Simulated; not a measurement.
## What a change does: geometry relaxation on Cr

System: Cr (Im-3m, 1 atom in the cell).
Method of run A: Kohn-Sham DFT of a periodic cell, revPBE with D4, built-in PAW, spin-polarised.

The structure derives from a Materials Project entry. Text and figures count atoms from 1; the logs count them from 0 in places.

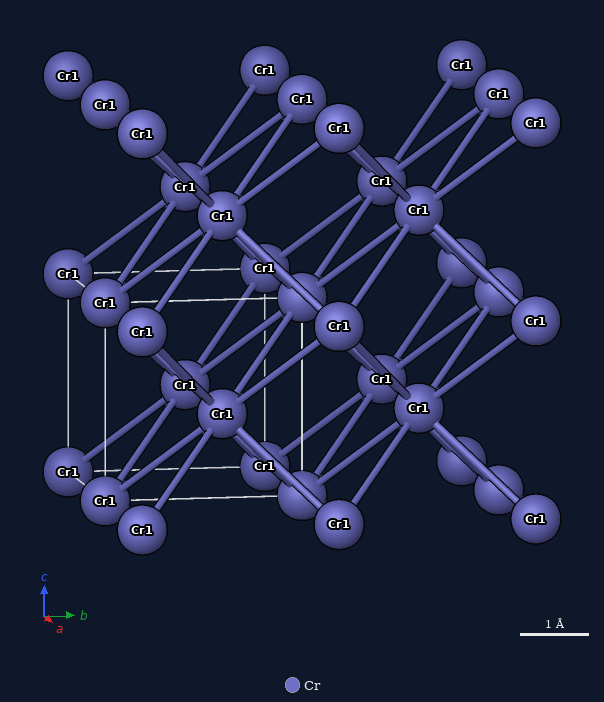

Figure 1. The structure as given in the input (ball-and-stick view of the cell 2 times as large as that of the calculation, set on its symmetry axes, repeated 2 × 2 × 2, seen slightly off an axis; atoms are numbered from 1 in the order of the input). Near neighbours in the crystal (not all of them lie inside the picture): Cr has 8 Cr at 2.57 Å.

### Input file, run A
```yaml
crystal:
  lattice:
    - [-1.4844496776, 1.4844496776, 1.4844496776]
    - [1.4844496776, -1.4844496776, 1.4844496776]
    - [1.4844496776, 1.4844496776, -1.4844496776]
  atoms:
    - { symbol: Cr, position: [0.0, 0.0, 0.0], spin: 3.0 }
hamiltonian:
  xc: revpbe
  pseudopotentials: { kind: paw }
  dispersion: d4
magnetization:
  spin_polarized: true
kpoints:
  mp_grid: { grid: [12, 12, 12] }
scf:
  occupations: { method: fermi_dirac, width: 0.05 }
output:
  forces: true
  stress: true
  write_density: true
  write_potential: true
  elf: true
  volumetric_format: npy
relax:
  f_tol: 0.01
  max_steps: 40
  cell: { stress_tol: 0.05 }
```

Command:
```bash
dft run input.yaml --threads 2 --pin off --max-ram 5632MiB --backend cpu --events-out ev --progress --plain --runs-dir out
```

Hardware: 2 threads of Intel Xeon @ 2.70GHz, 189 GiB of memory available, shared host.

### Output, shortened to warnings, some set-up lines, iterations and results (run A)
```
WARN: the starting moments were not kept: the SCF closed with an absolute magnetisation of 3.7e-7 μB, where they sum to 3 μB in size (1 site). That is at most 0.1 of that sum. Measured as dr2_m measures the in/out step, that magnetisation stands 6.1e-14 eV from none, at or under the dr2_threshold of 1.0e-7 eV: it is no larger than a step whose dr2_m would equal this threshold. The system may hold …
Basis set: ecut = 420 eV, 249 PW (Γ), exchange–correlation on 36×36×36 points (8 copies of the dense FFT grid, shifted against one another)
Symmetry: 48 space group operations
k-points: 72 of 1728
Initial density: superposition of atomic densities (chi_scale 0.1, normalization cell)
[...]
SCF iter   1: F=—  HF=-3381.437011 eV  |F-HF|=—  |Δ(HF+E_count)|=         —  Δρ=1.64e-1 (↑1.64e-1 ↓5.26e-2)  dr2=3.92e0  dr2_m=7.67e-1  M=1.860 μB ∫|m|=1.860 μB  β_m=0.30  …
SCF iter   2: F=—  HF=-3380.511902 eV  |F-HF|=—  |Δ(HF+E_count)|=   9.25e-1  Δρ=5.43e-2 (↑5.43e-2 ↓3.70e-2)  dr2=1.86e-1  dr2_m=2.10e-1  M=1.938 μB ∫|m|=1.938 μB  β_m=0.35  …
SCF iter   3: F=—  HF=-3382.557853 eV  |F-HF|=—  |Δ(HF+E_count)|=         —  Δρ=2.03e-1 (↑2.03e-1 ↓1.77e-1)  dr2=1.71e-1  dr2_m=4.30e0  M=0.072 μB ∫|m|=0.095 μB  β_m=1.00  …
SCF iter   4: F=—  HF=-3381.603850 eV  |F-HF|=—  |Δ(HF+E_count)|=   9.54e-1  Δρ=2.79e-2 (↑2.79e-2 ↓2.69e-2)  dr2=2.86e-1  dr2_m=1.09e-3  M=0.013 μB ∫|m|=0.025 μB  β_m=0.35  …
SCF iter   5: F=—  HF=-3381.506891 eV  |F-HF|=—  |Δ(HF+E_count)|=   9.70e-2  Δρ=4.19e-3 (↑2.62e-3 ↓4.19e-3)  dr2=2.85e-3  dr2_m=5.14e-4  M=0.019 μB ∫|m|=0.022 μB  β_m=0.33  …
[... 56 lines ...]
SCF iter   4: F=—  HF=-3381.702649 eV  |F-HF|=—  |Δ(HF+E_count)|=   3.15e-9  Δρ=1.97e-7 (↑1.82e-7 ↓1.97e-7)  dr2=1.30e-11  dr2_m=1.85e-14  M=-0.000 μB ∫|m|=0.000 μB  β_m=0.62 …
SCF iter   5: F=—  HF=-3381.702649 eV  |F-HF|=—  |Δ(HF+E_count)|=  3.15e-10  Δρ=1.05e-7 (↑1.01e-7 ↓1.05e-7)  dr2=4.04e-12  dr2_m=1.08e-15  M=-0.000 μB ∫|m|=0.000 μB  β_m=0.81 …
SCF iter   6: F=-3381.702649 eV  HF=-3381.702649 eV  |F-HF|=9.09e-13  |Δ(HF+E_count)|=  5.32e-11  Δρ=3.94e-8 (↑3.94e-8 ↓3.91e-8)  dr2=5.92e-13  dr2_m=1.90e-17  M=0.000 μB …
SCF 7 converged in 6 iterations: F = -3381.702649 eV  dr2 = 5.92e-13
relax step   7: F+E_penalty+E_count = -3381.70264872 eV  Δ(F+E_penalty+E_count) = -1.325e-8 eV  max|allowed force component| = 0.000e0 eV/Å  Δτ_max = 0.0000 Å  P = -0.001 GPa …
basis re-selected at this cell: Δ(F+E_penalty+E_count) = -1.325e-8 eV, ΔP = -0.001 GPa vs the last step (what re-selecting the basis moved, of the pressure what is left beyond the Pulay correction that the steps carried, after the strain that the cell walked since its last selection, with what the …
SCF converged after 6 iterations
Magnetization: 0.0000 μB (7.0000 up, 7.0000 down)
Absolute magnetization: 0.0000 μB (∫|ρ↑−ρ↓|)
Spin contamination: 0.0000 ħ² per cell (⟨S²⟩ above its minimum at these occupations)
Per-site moments (μB) at R_I (Å): [(1.8761572950186247e-9, 1.0083108935474914)]
Free energy (F): -3381.702649 eV
Harris-Foulkes:  -3381.702649 eV  (|F-HF|=9.09e-13)
Internal energy: -3381.698965 eV  (E = F + TS)
E sigma→0 (E₀):  -3381.700807 eV
Entropy (-TS):   -0.003683 eV (-3.683 meV/atom)
Fermi energy:    20.138466 eV
--- Per-component energies (eV) ---
  E_band       = -135.318763
  E_kinetic    = 344.356611
  E_local      = -1150.655198  (includes V_loc(G=0)·N_el)
  E_nonlocal   = 77.903447
  E_hartree    = 505.814555
  E_xc         = -140.675842
  E_vxc        = -179.354865  (∫ρ·V_xc dr)
  E_paw        = -1198.150995  (= ΣΔE_a)
  E_vpaw       = -239.198311  (= ΣTr[D̂ρ^β])
  E_aug_tail   = 0.000410  (compensation charges beyond the density's cutoff)
  E_ewald      = -1819.482641
  E_disp       = -0.772888  (pairwise vdW)
  E_core_change = -0.036424  (= ΣΔE_core)
  E_smearing   = -0.003683  (= −TS)
  E_closure    = 0.000000  (closes the sum)
  Σ components = -3381.702649   (vs F -3381.702649, Δ=0.00e0)
--- Forces (eV/Å), atoms counted from 1 ---
  atom   1  Cr     0.00000000     0.00000000    -0.00000000
  max |Σ_I F_I| component: 1.03e-32 eV/Å
--- Stress (GPa, compression-positive) ---
       -0.000749       0.000000       0.000000
        0.000000      -0.000749       0.000000
        0.000000      -0.000000      -0.000749
  P = ⅓ Tr σ = -0.0007 GPa (-0.007 kbar)
--- Relaxed structure (5 steps of the walk, 5 accepted, 2 SCFs on fresh bases) ---
  F+E_penalty+E_count = -3381.70264872 eV   max|allowed force component| = 0.000e0 eV/Å   (the final SCF, on the basis selected at the relaxed cell)
  cell:  # Å, volume = 11.2432 Å³
    - [-1.4112692504641844, 1.4112692504641846, 1.4112692504641844]
    - [1.4112692504641844, -1.4112692504641846, 1.4112692504641844]
[...]
```

The input of run B differs as follows (lines with − go, lines with + come):
```diff
-  xc: revpbe
+  xc: blyp
```

How does run B compare with run A?

The total energies belong to different methods, so their difference says nothing on which is more stable or more accurate. The volume per atom goes from 11.24 to 11.36 Å³. The functional changes from revPBE to BLYP. The SCF takes 50 iterations over all geometry steps against 52.

### Output, shortened to warnings, some set-up lines, iterations and results (run B)
```
WARN: the starting moments were not kept: the SCF closed with an absolute magnetisation of 2.3e-7 μB, where they sum to 3 μB in size (1 site). That is at most 0.1 of that sum. Measured as dr2_m measures the in/out step, that magnetisation stands 1.9e-14 eV from none, at or under the dr2_threshold of 1.0e-7 eV: it is no larger than a step whose dr2_m would equal this threshold. The system may hold …
Basis set: ecut = 420 eV, 249 PW (Γ), exchange–correlation on 36×36×36 points (8 copies of the dense FFT grid, shifted against one another)
Symmetry: 48 space group operations
k-points: 72 of 1728
Initial density: superposition of atomic densities (chi_scale 0.1, normalization cell)
[...]
SCF iter   1: F=—  HF=-3385.137760 eV  |F-HF|=—  |Δ(HF+E_count)|=         —  Δρ=1.61e-1 (↑1.61e-1 ↓5.29e-2)  dr2=3.47e0  dr2_m=8.16e-1  M=1.765 μB ∫|m|=1.765 μB  β_m=0.30  …
SCF iter   2: F=—  HF=-3384.267781 eV  |F-HF|=—  |Δ(HF+E_count)|=   8.70e-1  Δρ=5.48e-2 (↑5.48e-2 ↓4.10e-2)  dr2=1.31e-1  dr2_m=2.43e-1  M=1.846 μB ∫|m|=1.846 μB  β_m=0.35  …
SCF iter   3: F=—  HF=-3386.232687 eV  |F-HF|=—  |Δ(HF+E_count)|=         —  Δρ=1.99e-1 (↑1.99e-1 ↓1.73e-1)  dr2=1.69e-1  dr2_m=4.12e0  M=0.058 μB ∫|m|=0.070 μB  β_m=1.00  …
SCF iter   4: F=—  HF=-3385.398070 eV  |F-HF|=—  |Δ(HF+E_count)|=   8.35e-1  Δρ=3.20e-2 (↑2.92e-2 ↓3.20e-2)  dr2=3.59e-1  dr2_m=1.02e-3  M=0.009 μB ∫|m|=0.013 μB  β_m=0.35  …
SCF iter   5: F=—  HF=-3385.276463 eV  |F-HF|=—  |Δ(HF+E_count)|=   1.22e-1  Δρ=4.29e-3 (↑4.29e-3 ↓2.59e-3)  dr2=2.53e-3  dr2_m=5.22e-4  M=0.006 μB ∫|m|=0.009 μB  β_m=0.34  …
[... 54 lines ...]
SCF iter   3: F=—  HF=-3385.443181 eV  |F-HF|=—  |Δ(HF+E_count)|=  2.73e-10  Δρ=6.13e-7 (↑5.74e-7 ↓6.13e-7)  dr2=1.08e-10  dr2_m=8.53e-14  M=0.000 μB ∫|m|=0.000 μB  β_m=0.49  …
SCF iter   4: F=—  HF=-3385.443181 eV  |F-HF|=—  |Δ(HF+E_count)|=  4.46e-11  Δρ=1.87e-7 (↑1.70e-7 ↓1.87e-7)  dr2=8.33e-12  dr2_m=1.64e-14  M=0.000 μB ∫|m|=0.000 μB  β_m=0.74  …
SCF iter   5: F=-3385.443181 eV  HF=-3385.443181 eV  |F-HF|=9.09e-13  |Δ(HF+E_count)|=  9.09e-13  Δρ=1.72e-8 (↑1.72e-8 ↓1.56e-8)  dr2=5.99e-14  dr2_m=3.42e-16  M=0.000 μB …
SCF 7 converged in 5 iterations: F = -3385.443181 eV  dr2 = 5.99e-14
relax step   7: F+E_penalty+E_count = -3385.44318066 eV  Δ(F+E_penalty+E_count) = +1.003e-5 eV  max|allowed force component| = 0.000e0 eV/Å  Δτ_max = 0.0000 Å  P = -0.001 GPa …
basis re-selected at this cell: Δ(F+E_penalty+E_count) = +1.003e-5 eV, ΔP = -0.001 GPa vs the last step (what re-selecting the basis moved, of the pressure what is left beyond the Pulay correction that the steps carried, after the strain that the cell walked since its last selection, with what the …
SCF converged after 5 iterations
Magnetization: 0.0000 μB (7.0000 up, 7.0000 down)
Absolute magnetization: 0.0000 μB (∫|ρ↑−ρ↓|, with the PAW one-centre terms)
Spin contamination: 0.0000 ħ² per cell (⟨S²⟩ above its minimum at these occupations)
Per-site moments (μB) at R_I (Å): [(1.6980171356174387e-9, 1.0118594905853426)]
Free energy (F): -3385.443181 eV
Harris-Foulkes:  -3385.443181 eV  (|F-HF|=9.09e-13)
Internal energy: -3385.440100 eV  (E = F + TS)
E sigma→0 (E₀):  -3385.441640 eV
Entropy (-TS):   -0.003081 eV (-3.081 meV/atom)
Fermi energy:    20.287155 eV
--- Per-component energies (eV) ---
  E_band       = -131.713466
  E_kinetic    = 344.848730
  E_local      = -1165.148829  (includes V_loc(G=0)·N_el)
  E_nonlocal   = 79.161886
  E_hartree    = 512.753075
  E_xc         = -138.514317
  E_vxc        = -176.328023  (∫ρ·V_xc dr)
  E_paw        = -1204.573968  (= ΣΔE_a)
  E_vpaw       = -239.753823  (= ΣTr[D̂ρ^β])
  E_aug_tail   = 0.000434  (compensation charges beyond the density's cutoff)
  E_ewald      = -1813.101705
  E_disp       = -0.880197  (pairwise vdW)
  E_core_change = 0.014790  (= ΣΔE_core)
  E_smearing   = -0.003081  (= −TS)
  E_closure    = 0.000000  (closes the sum)
  Σ components = -3385.443181   (vs F -3385.443181, Δ=0.00e0)
--- Forces (eV/Å), atoms counted from 1 ---
  atom   1  Cr     0.00000000    -0.00000000     0.00000000
  max |Σ_I F_I| component: 2.05e-31 eV/Å
--- Stress (GPa, compression-positive) ---
       -0.000634      -0.000000      -0.000000
        0.000000      -0.000634      -0.000000
        0.000000       0.000000      -0.000634
  P = ⅓ Tr σ = -0.0006 GPa (-0.006 kbar)
--- Relaxed structure (5 steps of the walk, 5 accepted, 2 SCFs on fresh bases) ---
  F+E_penalty+E_count = -3385.44318066 eV   max|allowed force component| = 0.000e0 eV/Å   (the final SCF, on the basis selected at the relaxed cell)
  cell:  # Å, volume = 11.3623 Å³
    - [-1.4162359982340003, 1.4162359982340003, 1.4162359982340003]
    - [1.4162359982340003, -1.4162359982340003, 1.4162359982340003]
[...]
```

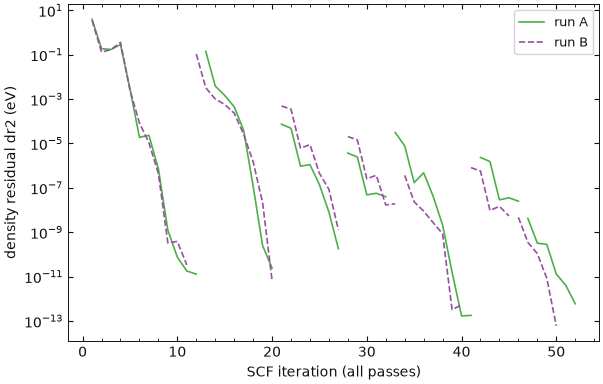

Figure 2. Convergence of the two runs: density residual dr2 against the SCF iteration. A break in a curve parts two SCF passes. Run A takes 52 iterations in all, and run B takes 50.

### The two runs side by side

| quantity | run A | run B |
| --- | --- | --- |
| outcome | converged | converged |
| free energy per atom (eV) | −3381.7026 | −3385.4432 |
| energy per atom, smearing taken to zero (eV) | −3381.7008 | −3385.4416 |
| gap on the mesh (eV) | 0.00 | 0.00 |
| net moment of the cell (μB) | 0.00 | 0.00 |
| absolute moment of the cell (μB) | 0.00 | 0.00 |
| pressure (GPa) | 0.00 | 0.00 |
| volume per atom (Å³) | 11.24 | 11.36 |
| largest force (eV/Å) | 0.000 | 0.000 |
| SCF iterations | 52 | 50 |
| irreducible k-points | 72 | 72 |
| wall time (shared host) | 11 s | 12 s |

For both runs: Warnings: starting moments were lost or changed. Points of doubt noted for this run: forces on files of another functional.
